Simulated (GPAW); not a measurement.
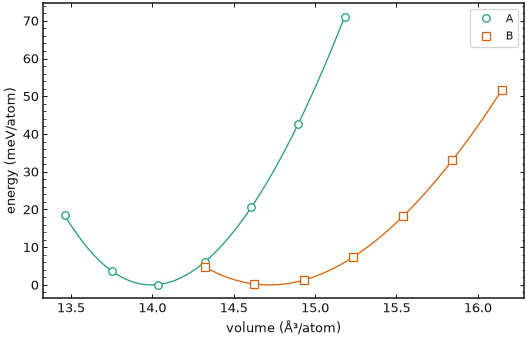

The figure compares two calculations of the energy against volume, each curve from its own zero. The first is for Ti₃Ni, space group Pm-3m (No. 221).

The cell holds 4 atoms.

How it was computed, with GPAW 26.7.0: PAW DFT in plane waves, on a grid or in atomic orbitals, collinear spins; energies at scaled volumes of the given cell, shape and fractions fixed, counted from the fit's minimum, third-order Birch-Murnaghan fit. Level: PBEsol, collinear spin.

- k mesh: 7×7×7
- occupations: Fermi–Dirac
- smearing width: 0.05 eV
- potentials: PAW data sets made by gpaw setup for the functional
- wave cutoff: 600 eV
- program settings: basis pw

In the second, Ti is replaced by Pt on all its sites, which gives NiPt₃ in the same structure.

### Which of A and B is the second calculation, and what did the change do?

A. The equilibrium volume falls from 14.72 to 13.99 Å³/atom (−5.0 %) and the bulk modulus rises from 139 to 269 GPa (+94 %).

For Ti₃Ni, limits of the calculation: nickel data set pressure off other codes.

For NiPt₃, limits of the calculation: nickel data set pressure off other codes; spin-orbit coupling left out, heavy elements.

V0 and the bulk modulus come from third-order Birch–Murnaghan fits.

Timing: of two timed runs behind this (PBEsol equation of state; inputs of 4 atoms), the shorter needed 11 min of wall time and the longer 15 min, on one thread of Arm Neoverse V1 or Arm Neoverse V2. The hosts were shared with other jobs.
